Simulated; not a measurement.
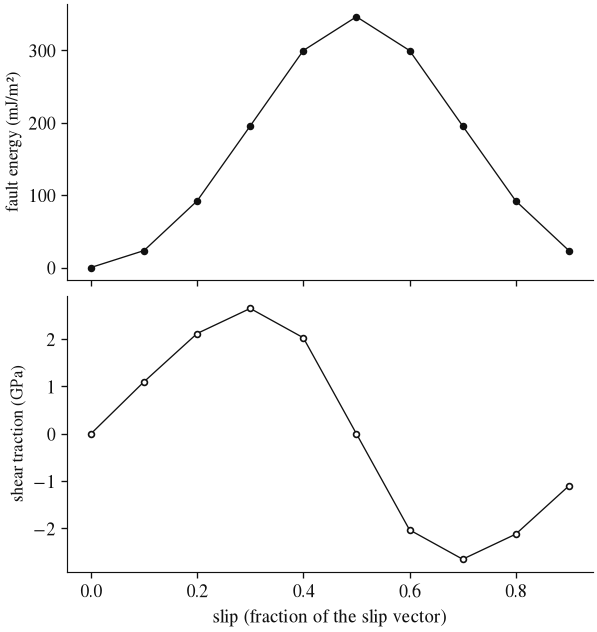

The picture above shows the fault energy and shear traction against slip for SnO, space group Pmn2_1 (No. 31).

Structure:
```yaml
crystal:
  lattice:
    - [0.00000, 0.00000, -4.22197]
    - [-3.35500, 0.00000, 0.00000]
    - [0.00000, 11.34821, 0.00000]
  atoms:
    - { symbol: Sn, position: [0.48686, 0.00000, 0.86595] }
    - { symbol: Sn, position: [0.48686, 0.00000, 0.36595] }
    - { symbol: Sn, position: [0.98686, 0.50000, 0.13405] }
    - { symbol: Sn, position: [0.98686, 0.50000, 0.63405] }
    - { symbol: O, position: [0.26314, 0.00000, 0.19562] }
    - { symbol: O, position: [0.26314, 0.00000, 0.69563] }
    - { symbol: O, position: [0.76314, 0.50000, 0.80438] }
    - { symbol: O, position: [0.76314, 0.50000, 0.30437] }
```

Calculation: rigid slide of a crystal across a plane by tilting cell vector c, one fault a cell, unrelaxed, by plane-wave density functional theory with PAW datasets, free energies less that of the undisturbed cell; scalar-relativistic. Level: r2SCAN, no spin polarisation.

| setting | value |
| --- | --- |
| wave cutoff | 500 eV |
| k mesh | 6×8×3 |
| occupations | Gaussian |
| smearing width | 0.05 eV |
| k shift | (0, 0, 0) (mesh steps) |
| start | as given |
| height of the cut | 0 (fraction of cell vector c) |
| slip vector | (1, 0) (multiples of cell vectors a and b) |

The points at slip 0.6, 0.7, 0.8 and 0.9 follow from computed ones by symmetry.

**How high is the barrier to slip, and is there a metastable fault?**

The highest fault energy among the points, a lower bound to the barrier to rigid slip along this vector, is 346 mJ/m² at slip 0.5; no local minimum, hence no metastable fault, shows among the points.

**How does the shear traction vary with slip?**

It goes from 0.00 GPa at slip 0.0 to −1.10 GPa at 0.9, not monotonically, with a high of 2.65 GPa at 0.3 and a low of −2.65 GPa at 0.7.

Note: odd k mesh can miss points on the zone edge; reference crystal is not relaxed.

The computed values:

```tsv
slip (fraction of the slip vector)	fault energy (mJ/m²)	shear traction (GPa)
0.0	0.0	0.00
0.1	23.4	1.10
0.2	92.0	2.12
0.3	195.6	2.65
0.4	299.8	2.03
0.5	346.5	0.00
0.6	299.8	-2.03
0.7	195.6	-2.65
0.8	92.0	-2.12
0.9	23.4	-1.10
```

Time and hardware: 6 of the runs behind this (r2SCAN single point; inputs of 8 atoms) took 23 to 39 s of wall time each (median 30 s), on 2 threads of virtual AMD Turin (Zen 5). Launch command: `dft run input.yaml --threads 2 --pin off --max-ram 5120MiB --backend cpu --events-out ev --progress --plain --runs-dir out`. The hosts were shared, and the program was a development build.
